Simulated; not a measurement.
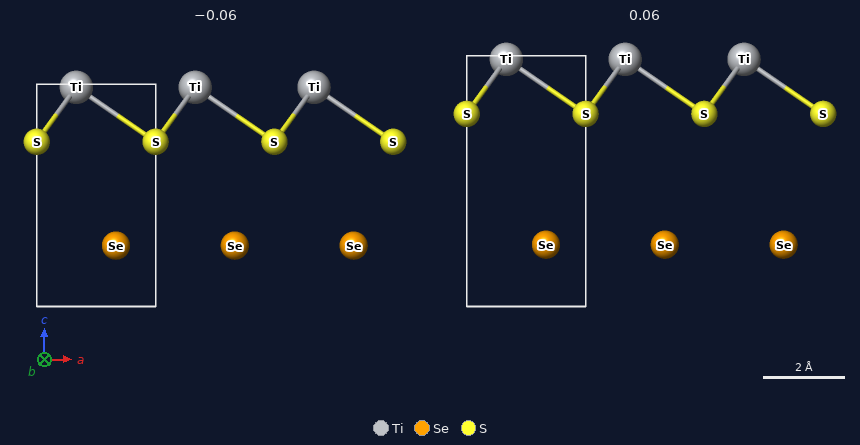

Solid TiSeS (set up in P3m1), under strain along c alone (the other axes held, atoms relaxed), with energies (extrapolated to zero smearing) counted from the relaxed crystal, which is the row at zero. The picture shows the first and the last member. Style: ball-and-stick. Shown: the cell of the calculation, repeated 3 × 1 × 1 with one cell outlined, along the b axis.

Computed with an electronic-structure code: DFT PBEsol, scalar-relativistic, plane waves, PAW. Settings: plane-wave cutoff 420 eV; k-point mesh 15 × 15 × 8; occupations gaussian; smearing width 0.1 eV; no spin polarisation; atoms relaxed in a fixed cell; force threshold 0.008 eV/Å.

| strain | energy (meV/atom) | a (Å) | c (Å) |
| --- | --- | --- | --- |
| −0.06 | 9.98 | 3.407 | 5.524 |
| −0.04 | ? | ? | ? |
| −0.02 | 0.90 | 3.407 | 5.759 |
| 0.0 | 0.00 | 3.407 | 5.877 |
| 0.02 | 0.70 | 3.407 | 5.994 |
| 0.04 | 2.37 | 3.407 | 6.112 |
| 0.06 | 4.56 | 3.407 | 6.229 |

Fill in the missing row.

Answer. A parabola through three neighbouring rows (−0.06, −0.02, 0.0) gives, with Lagrange weights, (0.3333)(9.98) + (1.0000)(0.90) + (−0.3333)(0.00) = 4.23 meV/atom. The calculation gives 3.89 meV/atom (a = 3.407 Å, c = 5.642 Å). The estimate is 0.34 meV/atom too high. From the first member to the last: Se–Ti 2.532 → 2.553 Å.

The whole series:

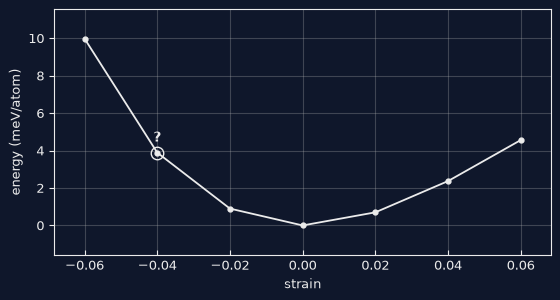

Wall times with 3 atoms in the input, where recorded: PBEsol single point, 21 s; PBEsol relaxation (6 runs), 64 to 74 s each. They ran on one thread (processor not recorded). Launch command: `dft run input.yaml --threads 1 --pin off --max-ram 1331MiB --backend cpu --events-out ev --progress --plain --runs-dir out`. The times give a sense of scale, and aren't a controlled comparison. The program was a development build.
